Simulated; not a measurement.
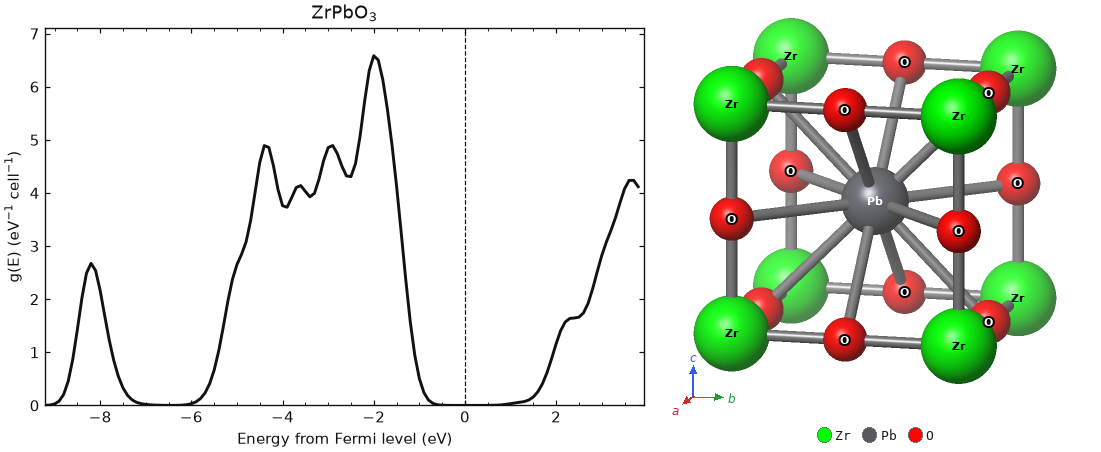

Density of states, beside the structure. Energies are counted from the Fermi level. The DOS curve is built from the levels of the k mesh with Gaussians 0.55 eV wide, which also blur the band edges; ripples of that width can come from the mesh.

Structure: cubic perovskite-type ZrPbO₃, space group Pm-3m, 5 atoms in the cell, relaxed with r2SCAN; cubic a = 4.160 Å.

Computed with an electronic-structure code: PBE, built-in PAW set, no spin polarisation, no spin-orbit coupling, 6×6×6 k mesh, 420 eV cutoff, Fermi-Dirac smearing of 0.02 eV.

Metal or insulator, going by the density of states?

There is a gap; over the k points computed it is 2.39 eV.

Where is the tallest peak of the filled states in the window?

Within the window shown, the tallest peak of the filled states lies 0.8 eV under the valence-band top, at about 6.6 states per eV and cell.

Spin-orbit coupling is left out, which matters for Pb. The cell is at 3 GPa in this functional. ZrPbO3 is cubic only at high temperature; at room temperature it is distorted.

Run time: the PBE band structure behind this (5 atoms in its input) needed 1.4 s on 4 threads of Arm Neoverse V2. Command: `dft run input.yaml --threads 4 --pin off --max-ram 6451MiB --backend cpu --events-out ev --progress --plain --runs-dir out`. The host was shared with other jobs. The program was a development build.
